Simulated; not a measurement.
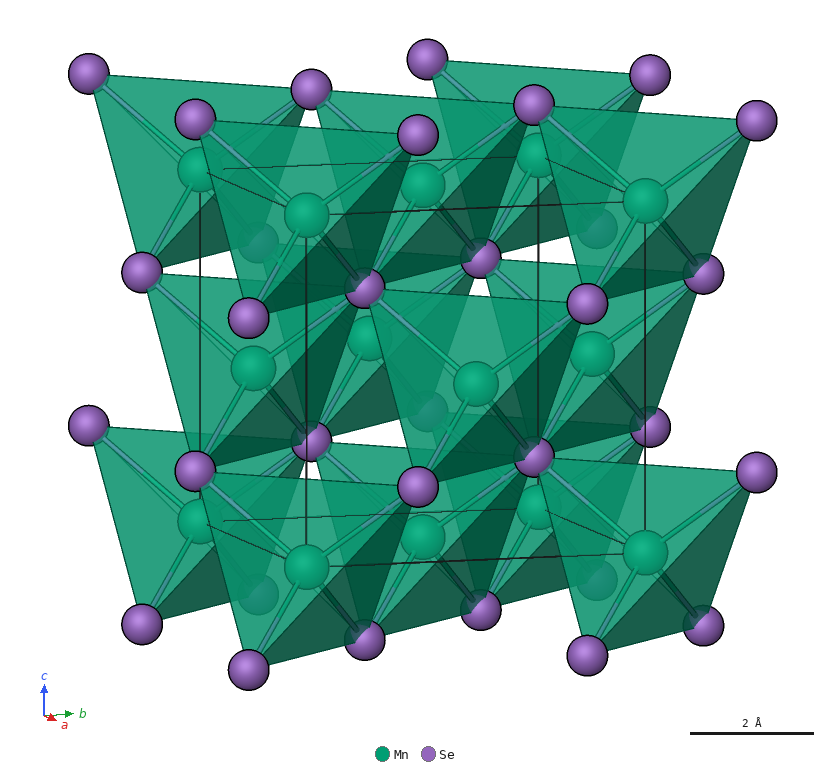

Crystal structure, polyhedral style, seen slightly off an axis. The conventional unit cell is drawn as a box. Some atoms of the next cells are drawn as well. Cell: a = 5.820 Å, b = 5.820 Å, c = 5.820 Å, α = 90.00°, β = 90.00°, γ = 90.00°.

- Formula: MnSe.
- It belongs to space group F-43m (No. 216) and has a face-centred cubic lattice.
- The arrangement is known as zinc blende (sphalerite type).
- The cell has 8 atoms, namely 4 Mn, 4 Se.
- The polyhedra are MnSe4 tetrahedra; they share corners.
- The coordination shell of Mn holds four Se in a tetrahedral arrangement at about 2.5 Å. About every Se there are four Mn in a tetrahedral arrangement at about 2.5 Å.
- The bonds build a three-dimensional framework.

The starting point was a structure as deposited in the Crystallography Open Database. Earlier steps of the study, as a rule a relaxation of our own, may have changed the cell and positions, so they can lie some per cent off the listed ones. A calculation with the program used it as input.

A run of the LDA single point behind this (2 atoms in its input) took 1.4 s (wall time) on one thread of AMD EPYC 9R45 (Zen 5), with a peak memory of 0.34 GiB. The host was shared with other jobs. The program was a development build.
